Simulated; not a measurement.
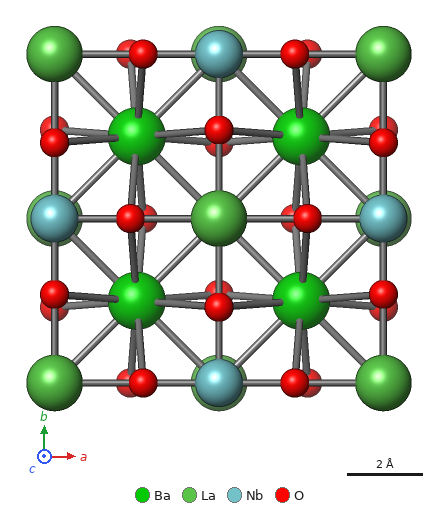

This is the input geometry for a relaxation of crystalline Ba2LaNbO6 (set up in Fm-3m). The picture is a ball-and-stick view of the conventional cell (4 times the calculation's cell), seen along the c axis. Lengths and directions refer to the drawn axes.

These are results of an electronic-structure code, DFT PBE, scalar-relativistic, plane waves, PAW, not measurements.

Input file:
```yaml
crystal:
  lattice:
    - [0.0, 4.40610328, 4.40610328]
    - [4.40610328, 0.0, 4.40610328]
    - [4.40610328, 4.40610328, 0.0]
  atoms:
    - { symbol: Ba, position: [0.25, 0.25, 0.25] }
    - { symbol: Ba, position: [0.75, 0.75, 0.75] }
    - { symbol: La, position: [0.0, 0.0, 0.0] }
    - { symbol: Nb, position: [0.5, 0.5, 0.5] }
    - { symbol: O, position: [0.73058696, 0.26941304, 0.26941304] }
    - { symbol: O, position: [0.26941304, 0.73058696, 0.73058696] }
    - { symbol: O, position: [0.26941304, 0.73058696, 0.26941304] }
    - { symbol: O, position: [0.73058696, 0.26941304, 0.73058696] }
    - { symbol: O, position: [0.26941304, 0.26941304, 0.73058696] }
    - { symbol: O, position: [0.73058696, 0.73058696, 0.26941304] }
basis:
  ecutwfc: 420
kpoints:
  mp_grid: { grid: [4, 4, 4] }
hamiltonian:
  xc: pbe
scf:
  occupations: { method: gaussian, width: 0.02 }
output:
  forces: true
  stress: true
  eigenvalues: true
  write_density: true
  write_potential: true
  elf: true
  volumetric_format: npy
relax:
  adjacent_minimum: "off"
  f_tol: 0.005
  max_steps: 80
  cell: { stress_tol: 0.05 }
```

Launched with:
```bash
dft run input.yaml --threads 8 --pin off --max-ram 14336MiB --backend cpu --events-out ev --progress --plain --runs-dir out
```

Q: Predict the outcome.

A: The largest moves relative to the cell, 0.010 Å, are those of O5, O6, O7, O8, O9 and O10. O9 goes along +c. Ba and La and Nb stay in place. The drawn cell changes as follows: a = b = c 8.812 → 8.742 Å (−0.8 %); the volume changes by −2.4 %. Near-neighbour distances that change, for instance: Nb4–O10 2.032 → 2.006 Å, Ba1–O10 3.120 → 3.096 Å, La3–O10 2.374 → 2.366 Å. The space group stays Fm-3m (No. 225). After 4 accepted moves (6 points after the start) the energy has fallen by 5.6 meV per atom. The largest force component goes from 0.48 to 0.00029 eV/Å. The pressure goes from −3.24 to 0.00 GPa. At 2 points the geometry stayed and the basis and grid were re-selected for the new cell (energy shift of 0.9 meV per atom at most each time). Cost: 6.1 s on 8 threads of Arm Neoverse V2, on a shared host, peak memory 0.72 GiB.
